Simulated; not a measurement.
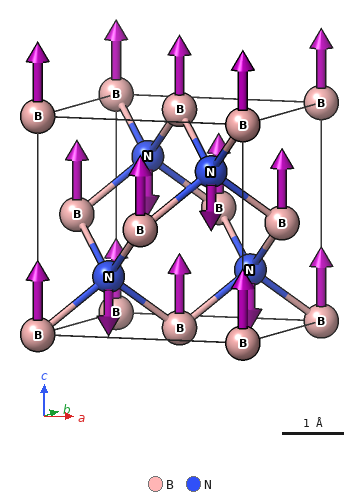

One vibrational mode of a crystal of BN at 1.02 times its rest volume at the zone centre. Displacements are drawn as purple arrows; their common scale and sign are arbitrary. Style: ball-and-stick. Shown: the conventional cell (4 times the calculation's cell), slightly off an axis. Lengths and directions refer to the drawn axes.

These are results of an electronic-structure code, DFT PBEsol, scalar-relativistic, plane waves, PAW, not measurements. Settings: plane-wave cutoff 420 eV; k-point mesh 12 × 12 × 12; occupations fixed; no spin polarisation.

Frequencies are those without the non-analytic (LO–TO) term.

Q: Give the symmetry, activity and frequency of this mode.

A: This is the T₂ mode (triply degenerate; one member of the set is drawn) at 1021 cm⁻¹, the only optical level, infrared- and Raman-active by symmetry. The B sublattice moves against the N sublattice, along c; the kinetic energy is shared as B 56 %, N 44 %. Its infrared intensity is 41 (D/Å)²/amu for the set. The value is the transverse one; the longitudinal partner lies at 1254 cm⁻¹.

Time and hardware: the PBEsol phonon run behind this took 7.6 s on one thread of Intel Xeon 6975P-C (Granite Rapids), with a peak memory of 0.4 GiB. Launch command: `dft run input.yaml --threads 1 --pin off --max-ram 3072MiB --backend cpu --events-out ev --progress --plain --runs-dir out`. The host was shared, and the program was a development build.
